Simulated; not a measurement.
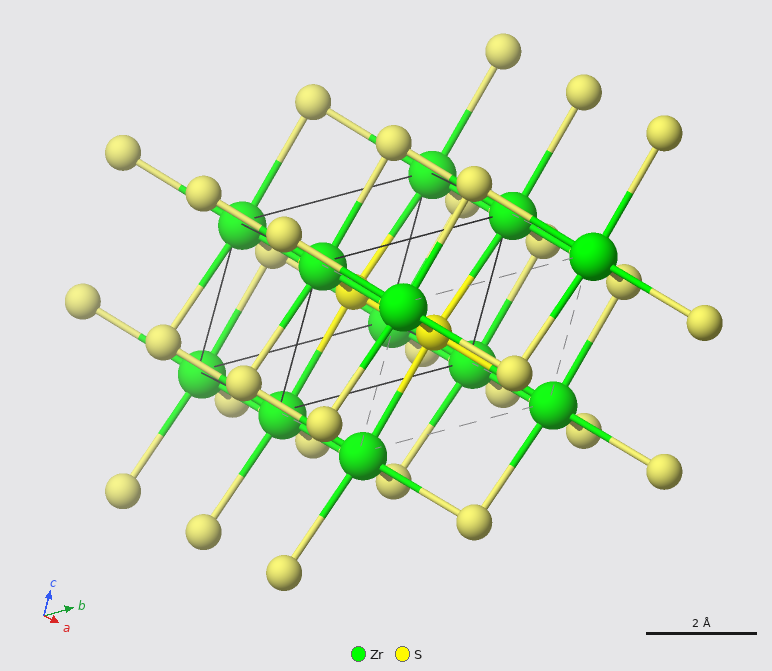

Drawn in the ball-and-stick manner and seen slightly off an axis. Shown are 2×1×1 repeats of the simulation cell, one of them outlined in solid lines. The first bonded neighbours in the surrounding cells are also shown, in fainter colours.

The run was set up as follows:
```yaml
crystal:
  lattice:
    - [0.0, 2.58307535, 2.58307535]
    - [2.58307535, 0.0, 2.58307535]
    - [2.58307535, 2.58307535, 0.0]
  atoms:
    - { symbol: Zr, position: [-0.0580703153, 0.0580703153, -0.0580703153] }
    - { symbol: S, position: [0.5, 0.5, 0.5] }
basis:
  ecutwfc: 420
kpoints:
  mp_grid: { grid: [20, 20, 20] }
hamiltonian:
  xc: pbesol
scf:
  occupations: { method: gaussian, width: 0.15 }
output:
  forces: true
  stress: true
  eigenvalues: true
```
Run as:
```sh
dft run input.yaml --threads 2 --pin off --max-ram 5120MiB --backend cpu --events-out ev --progress --plain --runs-dir out
```

Results below were computed with DFT PBEsol, scalar-relativistic, plane waves, PAW; the settings were cutoff 420 eV, a 20×20×20 sampling of the Brillouin zone, Gaussian smearing of 0.15 eV, no spin polarisation.

Is it conducting or gapped at this level?

No gap: in this calculation bands cross the Fermi level.

State the hydrostatic pressure.

The computed pressure is 6.6 GPa (compressed: it would expand). The stress isn't hydrostatic: its largest component is 22.7 GPa in size.

Provenance: a structure as deposited in the Crystallography Open Database. The cell was then strained or its atoms displaced on purpose. The program was used for an electronic-structure calculation on it.

At this level of theory the cell isn't at rest (compressed, at 7 GPa and forces up to 2.9 eV/Å), so its distances can differ from those at equilibrium, the more so the softer the solid.

Timing: the PBEsol single point behind this (2 atoms in its input) took 11 s of wall time on 2 threads of Intel Xeon at 2.7 GHz, with a peak memory of 0.65 GiB. The host was shared, so the time is rough. The program was a development build.
